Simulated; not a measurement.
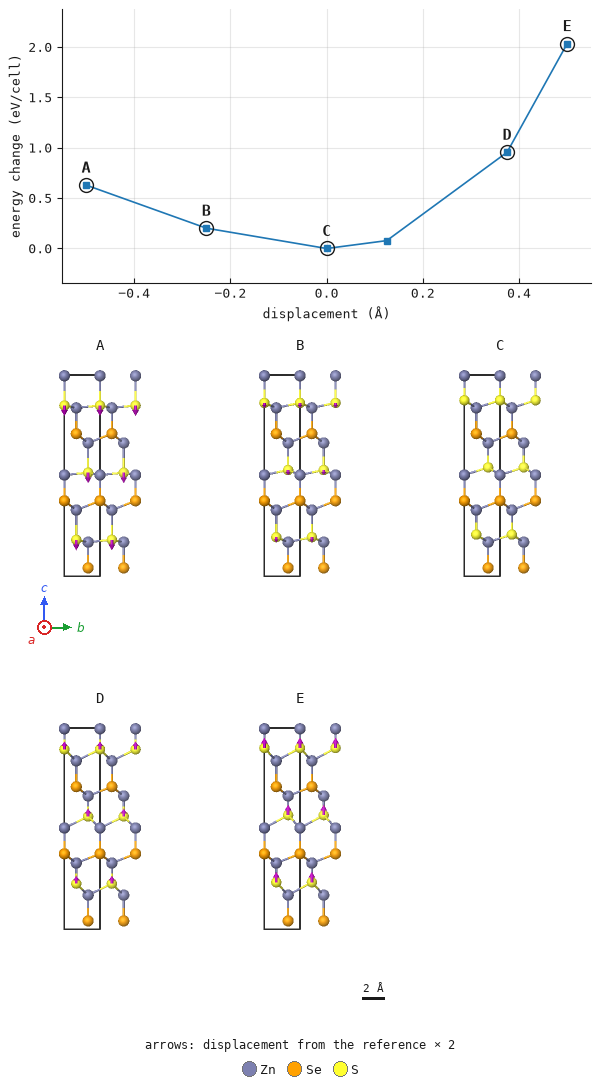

Energy scan for solid Zn2SeS (R3m), in which the whole S sublattice is shifted rigidly, towards the nearest copy of atom 1 (Zn) at 2.329 Å, all else fixed. The lettered frames are marked on the plot. A ball-and-stick model of the conventional cell (3 times the calculation's cell), repeated 2 × 2 × 1 with one cell outlined, seen along the a axis. Purple arrows: displacements from the reference. Lengths and directions refer to the drawn axes.

All numbers below come from an electronic-structure code, DFT PBEsol, scalar-relativistic, plane waves, PAW. Settings: plane-wave cutoff 420 eV; k-point mesh 9 × 9 × 9; occupations gaussian; smearing width 0.05 eV; no spin polarisation. Energies (free energies at the smearing named) are counted from the cell as listed in its source, which wasn't relaxed.

Describe the profile.

Answer. The lowest computed point lies at the displacement 0.00 Å (0.00 eV/cell). The well is lopsided: at ±0.500 Å the energy is 3.2 times higher on the positive side. At the highest point the shortest interatomic distance is 1.83 Å, against 2.33 Å in the reference. The distortion keeps the space group R3m.

Cost: 5 of the runs behind this (PBEsol single point; inputs of 4 atoms) needed 19 to 20 s of wall time each (median 19 s), on one thread (processor not recorded). The program was a development build.
